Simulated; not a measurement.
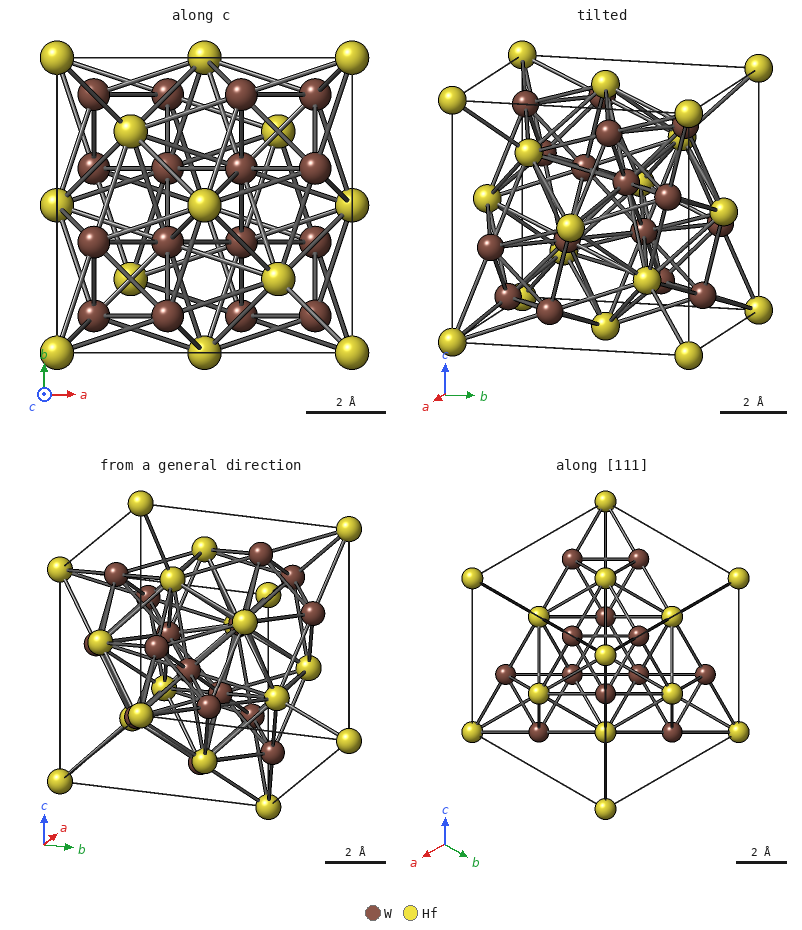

Ball-and-stick representation of a periodic structure, projected along the c axis, slightly off an axis, from a general direction and along [111]. Lines trace the edges of the conventional unit cell.

Bond cut-offs: Hf–Hf up to 3.58 Å, Hf–W up to 3.50 Å, W–W up to 2.99 Å (cut-off distances).

### Which compound is drawn?

HfW2. The cell holds 8 Hf, 16 W, counting shared atoms by their share.

### What is the Bravais lattice?

Face-centred cubic.

### Give the coordination environment of W.

Six W and six Hf (about 2.7 Å to W, 3.1 Å to Hf).

### How far does the bonding extend?

The bonds build a three-dimensional framework.

The picture shows a structure as deposited in the Crystallography Open Database, scaled to 98.2 % of the listed volume; the geometry isn't optimised. The program was used for an electronic-structure calculation on it.

At this level of theory the cell isn't at rest (compressed, at 7 GPa), so its distances can differ from those at equilibrium, the more so the softer the solid.

The run behind this (6 atoms in its input) took 88 s (wall time) on one thread (processor not recorded). The program was a development build.
